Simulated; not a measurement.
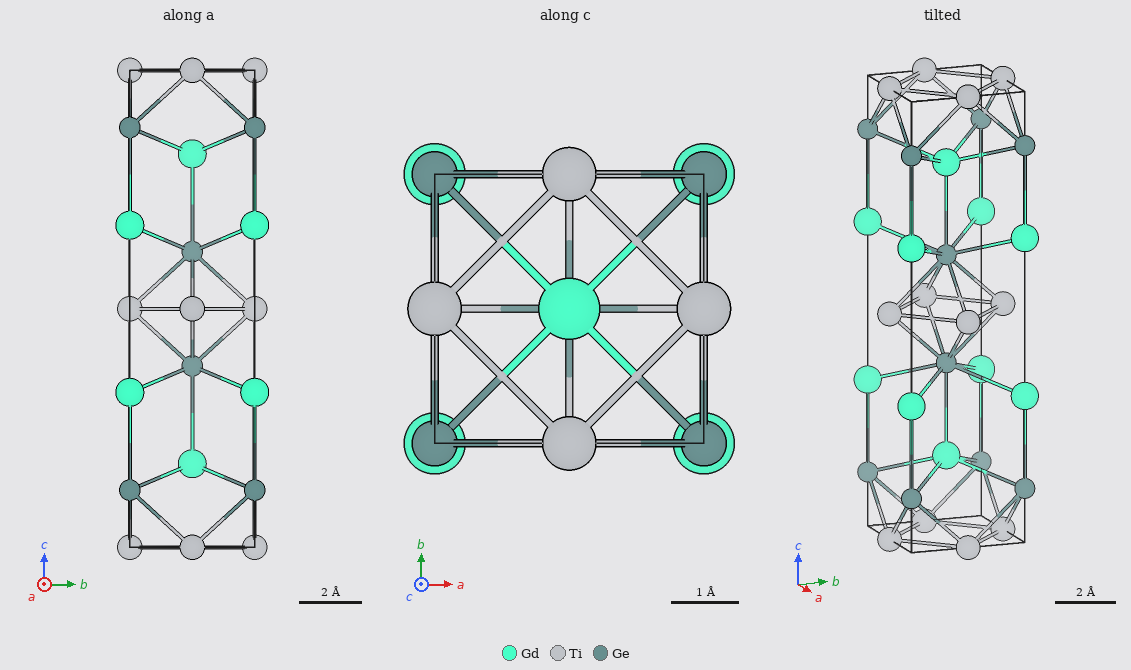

View along the a axis, along the c axis and slightly off an axis, drawn as a ball-and-stick model. The frame is the conventional unit cell; atoms at its boundary are shown with their periodic copies.

In words:

The structure is one of GdTiGe. The structure has I4/mmm (No. 139) symmetry and a body-centred tetragonal lattice. Content of the cell: 4 Gd, 4 Ti, 4 Ge (Z = 4). The neighbours of Gd are five Ge at about 3.0 to 3.2 Å. Ti bonds to four Ti and four Ge in a distorted cubic arrangement (about 2.9 Å to Ti, 2.8 Å to Ge). Ge is linked to five Gd and four Ti (about 3.0 to 3.2 Å to Gd, 2.8 Å to Ti). The bonds build a three-dimensional framework.

The model was built from a structure as deposited in the Crystallography Open Database. It was relaxed at fixed volume with DFT r2SCAN, scalar-relativistic, plane waves, PAW.

Run time: the r2SCAN fixed-volume relaxation behind this (6 atoms in its input) took 5.9 min (wall time) on 4 threads of Intel Xeon Platinum 8259CL (Skylake/Cascade Lake), with a peak memory of 2.5 GiB. The host was shared, and the program was a development build.
